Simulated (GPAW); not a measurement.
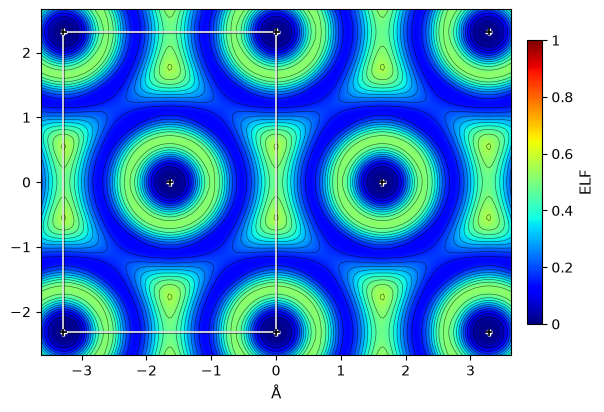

The electron localisation function on a plane through atoms (crosses mark nuclei in the plane).

The calculation used GPAW, Kohn-Sham DFT of a periodic cell, PBE, GPAW PAW data sets (gpaw-data 1.2.1).

Candidates:
A. Pt, a = 2.72 Å, b = 2.74 Å, c = 2.75 Å, α = 109.51°, β = 108.80°, γ = 109.59°. Space group P-1; a cell that goes back to a database of computed crystals (as listed there, or changed since), not necessarily the ambient phase.
B. Ir, a = 2.54 Å, b = 2.57 Å, c = 2.75 Å, α = 64.71°, β = 87.39°, γ = 61.36°. Space group P-1; computed pressure about 27 GPa in this cell.
C. Ti, a = 3.28 Å, b = 3.28 Å, c = 3.28 Å, α = 90.00°, β = 90.00°, γ = 90.00°. Space group Im-3m; computed pressure about −3 GPa in this cell.

### Which candidate gave the map?

Candidate C: Ti on the (101) plane of the conventional cell, which holds Ti. Ti–Ti (2.84 Å): the ELF is about 0.20 at the midpoint (no shared electron pair shows on this line).

Time and hardware: 3 timed runs behind this (PBE single point) took 13 s to 2.1 min of wall time each, on one thread of Arm Neoverse V1. The hosts were shared, so the times are rough.
